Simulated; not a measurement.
System: SiO2, space group Ia-3, 24 atoms in the cell.

```yaml
crystal:
  lattice:
    - [-4.22353, 4.22353, 4.22353]
    - [4.22353, -4.22353, 4.22353]
    - [4.22353, 4.22353, -4.22353]
  atoms:
    - { symbol: Si, position: [0.50000, 0.00000, 0.78250] }
    - { symbol: Si, position: [0.28250, 0.28250, 0.28250] }
    - { symbol: Si, position: [0.50000, 0.00000, 0.21750] }
    - { symbol: Si, position: [0.71750, 0.71750, 0.71750] }
    - { symbol: Si, position: [0.78250, 0.50000, 0.00000] }
    - { symbol: Si, position: [0.00000, 0.21750, 0.50000] }
    - { symbol: Si, position: [0.21750, 0.50000, 0.00000] }
    - { symbol: Si, position: [0.00000, 0.78250, 0.50000] }
    - { symbol: O, position: [0.68023, 0.93023, 0.75000] }
    - { symbol: O, position: [0.75000, 0.68023, 0.93023] }
    - { symbol: O, position: [0.81977, 0.56977, 0.25000] }
    - { symbol: O, position: [0.75000, 0.18023, 0.43023] }
    - { symbol: O, position: [0.06977, 0.25000, 0.31977] }
    - { symbol: O, position: [0.50000, 0.00000, 0.00000] }
    - { symbol: O, position: [0.25000, 0.81977, 0.56977] }
    - { symbol: O, position: [0.43023, 0.75000, 0.18023] }
    - { symbol: O, position: [0.31977, 0.06977, 0.25000] }
    - { symbol: O, position: [0.18023, 0.43023, 0.75000] }
    - { symbol: O, position: [0.93023, 0.75000, 0.68023] }
    - { symbol: O, position: [0.50000, 0.50000, 0.50000] }
    - { symbol: O, position: [0.25000, 0.31977, 0.06977] }
    - { symbol: O, position: [0.00000, 0.50000, 0.00000] }
    - { symbol: O, position: [0.00000, 0.00000, 0.50000] }
    - { symbol: O, position: [0.56977, 0.25000, 0.81977] }
```

Method: DFT r2SCAN, scalar-relativistic, plane waves, PAW, no spin polarisation, 4×4×4 k mesh, Gaussian smearing of 0.02 eV.

What does the calculation give for the electronic structure? The path is Γ–H–N–Γ–P–H|P–N.

The material is gapped. The gap along this path is 6.59 eV and indirect, from the valence-band top at H to the conduction-band bottom at Γ; the smallest direct gap is 6.66 eV, at Γ. Three bands meet at the valence-band top at H: it is triply degenerate (spin aside). The next level lies only 0.08 eV lower. The top valence band spans 0.2 eV and the lowest conduction band 2.5 eV; the flat valence band points to heavy, poorly mobile holes. The direct gaps are 6.66 eV at Γ, 9.14 eV at H and 8.96 eV at P.

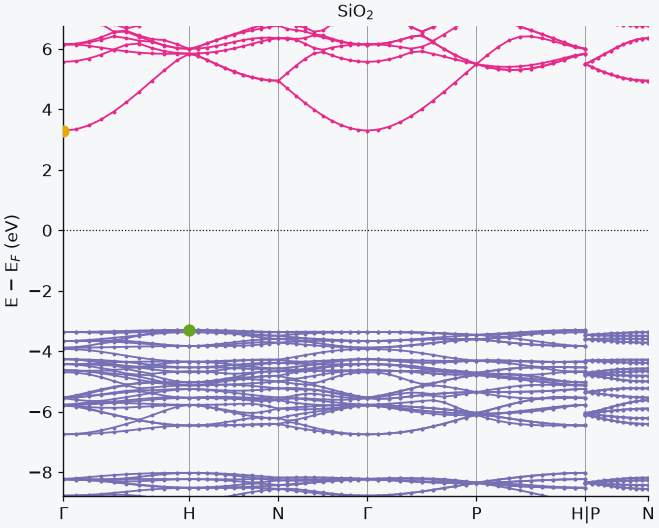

Band structure. Energies are counted from the Fermi level.

The r2SCAN single point behind this (24 atoms in its input) took 53 s of wall time on 4 threads of Intel Xeon Platinum 8488C (Sapphire Rapids), with a peak memory of 2.6 GiB. The command was `dft run input.yaml --threads 4 --pin off --max-ram 10240MiB --backend cpu --events-out ev --progress --plain --runs-dir out`. The host was shared, so the time is rough. The program was a development build.
